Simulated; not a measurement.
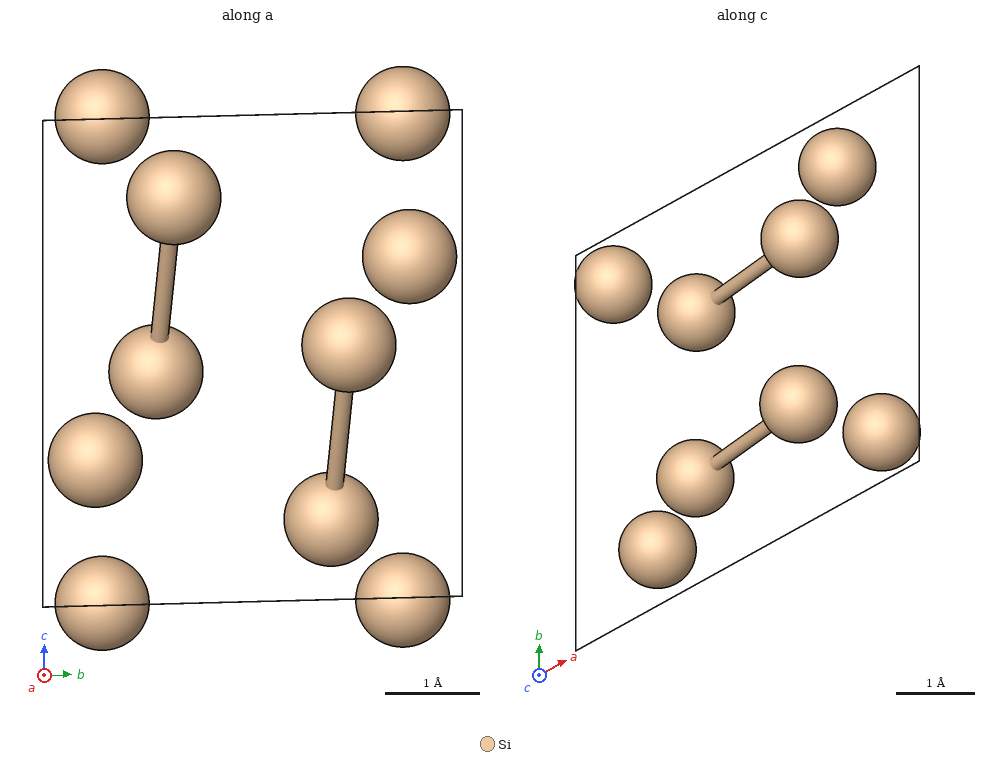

Shown here is a ball-and-stick view of the crystal, taken along the a axis and along the c axis. The parallelepiped is the simulation cell.

The input file of the run:
```yaml
crystal:
  lattice:
    - [4.3742810043, -2.5689123471, 0.0120284781]
    - [4.3945389281, 2.6033015921, 0.0635753581]
    - [0.0447816989, 0.05183067, 5.1829633387]
  atoms:
    - { symbol: Si, position: [0.6486677147, 0.3125933586, 0.8347093306] }
    - { symbol: Si, position: [0.3513322853, 0.6874066414, 0.1652906694] }
    - { symbol: Si, position: [0.8904410602, 0.1254999697, 0.2990590205] }
    - { symbol: Si, position: [0.1095589398, 0.8745000303, 0.7009409795] }
    - { symbol: Si, position: [0.6518284037, 0.7300271289, 0.5222962023] }
    - { symbol: Si, position: [0.2383609529, 0.1416496621, 0.0047469738] }
    - { symbol: Si, position: [0.3481715963, 0.2699728711, 0.4777037977] }
    - { symbol: Si, position: [0.7616390471, 0.8583503379, -0.0047469738] }
basis:
  ecutwfc: 420
kpoints:
  mp_grid: { grid: [8, 8, 6] }
hamiltonian:
  xc: pbe
scf:
  occupations: { method: gaussian, width: 0.1 }
output:
  forces: true
  stress: true
  eigenvalues: true
  populations: true
  write_density: true
  write_potential: true
  elf: true
  volumetric_format: npy
```
Run as:
```sh
dft run input.yaml --threads 1 --pin off --max-ram 2560MiB --backend cpu --events-out ev --progress --plain --runs-dir out
```

Method used: DFT PBE, scalar-relativistic, plane waves, PAW. It ran with a cutoff energy of 420 eV, an 8×8×6 mesh of k-points, Gaussian smearing of 0.1 eV, no spin polarisation.

What does the calculation say: metal or gapped?

No gap: in this calculation bands cross the Fermi level.

Under what pressure is the structure?

The computed pressure is 10.5 GPa (compressed: it would expand). The stress isn't hydrostatic: its largest component is 12.2 GPa in size.

It goes back to a structure listed in the Materials Project. The cell was then strained or its atoms displaced on purpose. The program was used for an electronic-structure calculation on it.

At this level of theory the cell isn't at rest (compressed, at 10 GPa and force components up to 2.4 eV/Å), so its distances can differ from those at equilibrium, the more so the softer the solid.

The PBE single point behind this (8 atoms in its input) took 95 s (wall time) on one thread (processor not recorded). The program was a development build.
